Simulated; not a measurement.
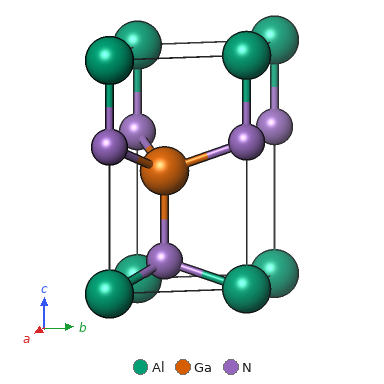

System: AlGaN₂, space group P3m1 (No. 156). The picture shows the cell.

Structure:
```xyz
4
Lattice="3.1453 0.0000 0.0000 -1.5726 2.7239 0.0000 0.0000 0.0000 5.0969" Properties=species:S:1:pos:R:3 pbc="T T T"
Al    0.0000    0.0000    5.0931
Ga    1.5726    0.9080    2.5340
N     1.5726    0.9080    0.5699
N     0.0000    0.0000    3.2017
```

Method: biaxial strain in the xy plane and strain along z of a crystal, fractional coordinates fixed, by plane-wave density functional theory with PAW datasets, free energies less that of the undisturbed cell. Level: LDA, no spin polarisation.

- wave cutoff: 420 eV
- k mesh: 12×12×6
- occupations: Gaussian
- smearing width: 0.05 eV
- k shift: (0, 0, 0) (mesh steps)
- start: as given

Describe the result: the map of the energy change over strain zz and strain xx = yy. The grid: strain zz −0.05, −0.025, 0, 0.025, 0.05 ; strain xx = yy −0.05, −0.025, 0, 0.025, 0.05.

At the origin the energy is lower than all eight neighbouring grid points, so a minimum lies at or close to the given structure. The energy change is least, 0 meV/atom, at strain zz of 0 and strain xx = yy of 0, and largest, 175 meV/atom, at strain zz of 0.05 and strain xx = yy of 0.05. Near the origin the softest direction lies along strain zz, turned by about 11° so that strain xx = yy takes the opposite sign; the curvature across the valley is 2.5 times that along it.

Energy change (meV/atom); rows strain xx = yy, columns strain zz:
|  | −0.05 | −0.025 | 0 | 0.025 | 0.05 |
| --- | --- | --- | --- | --- | --- |
| −0.05 | 120 | 82 | 67 | 73 | 95 |
| −0.025 | 45 | 14 | 6 | 18 | 45 |
| 0 | 27 | 2 | 0 | 17 | 49 |
| 0.025 | 53 | 34 | 38 | 59 | 95 |
| 0.05 | 115 | 102 | 110 | 135 | 175 |

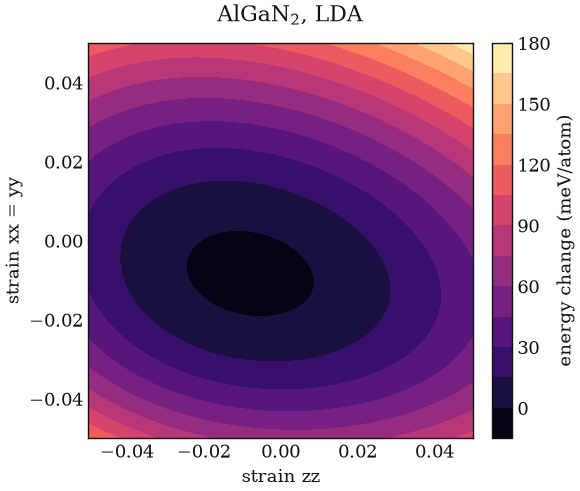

Keep in mind: reference crystal is not relaxed.

Timing: 25 of the runs behind this (LDA single point; inputs of 4 atoms) needed 1.8 to 29 s of wall time each (median 20 s), on 1 to 2 threads of AMD EPYC (Zen 3) or Intel Xeon 6975P-C (Granite Rapids). Launch command of the longest: `dft run input.yaml --threads 1 --pin off --max-ram 2560MiB --backend cpu --events-out ev --progress --plain --runs-dir out`. The hosts were shared, so the times are rough. The program was a development build.
